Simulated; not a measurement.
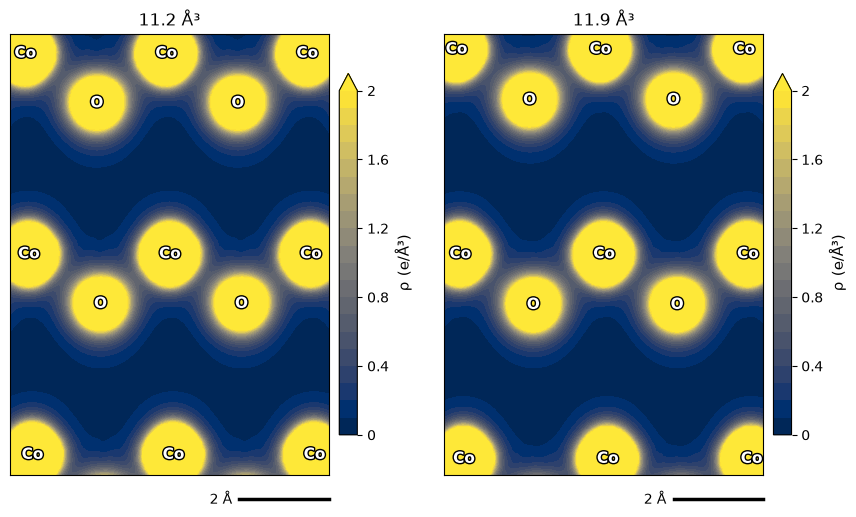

CoO. The valence charge density (pseudo) of cells scaled evenly to different volumes (given per atom above each panel), on the (011̄) plane of each (indices in the axes of the cell below), at one length scale and on one colour scale.

A structure from a database of computed crystals, not necessarily the ambient phase; spin-polarised.

Level of theory: Kohn-Sham DFT of a periodic cell, r2SCAN, built-in PAW.

The largest cell:

```cif
data_structure
_symmetry_space_group_name_H-M 'P 1'
_symmetry_Int_Tables_number 1
_cell_length_a 3.2054
_cell_length_b 3.2054
_cell_length_c 3.2054
_cell_angle_alpha 60.852
_cell_angle_beta 60.852
_cell_angle_gamma 60.852
_cell_volume 23.74
loop_
_atom_site_label
_atom_site_type_symbol
_atom_site_fract_x
_atom_site_fract_y
_atom_site_fract_z
_atom_site_occupancy
Co1 Co 0.99898 0.99898 0.99898 1
O1 O 0.75102 0.75102 0.75102 1
```

| volume (Å³/atom) | Co–O contact in the plane (Å) | ρ at its midpoint (e/Å³) | pressure (GPa) | largest moment (μB) | 
| --- | --- | --- | --- | --- |
| 11.18 | 1.896 | 0.734 | 7.2 | 2.39 | 
| 11.41 | 1.909 | ? | ? | ? | 
| 11.87 | 1.934 | 0.670 | −1.7 | 2.43 | 

Estimate the missing row, and compare with the calculation.

Answer. Over the known rows ln ρ falls by 2.40 per Å of Co–O distance (the line through the two), which gives 0.711 e/Å³ at 1.909 Å; the calculation gives 0.710 e/Å³. For the pressure, a straight line in volume between the neighbouring rows gives 4.2 GPa; the calculation gives 4.1. For the largest moment, a straight line in volume between the neighbouring rows gives 2.40 μB; the calculation gives 2.41.

Wall-clock times with 2 atoms in the input: r2SCAN single point (2 runs), 21 to 22 s each; r2SCAN band structure, 28 s. They ran on 2 threads of Arm Neoverse V1. Launch command: `dft run input.yaml --threads 2 --pin off --max-ram 5632MiB --backend cpu --events-out ev --progress --plain --runs-dir out`. This isn't a like-for-like benchmark. The hosts were shared, and the program was a development build.
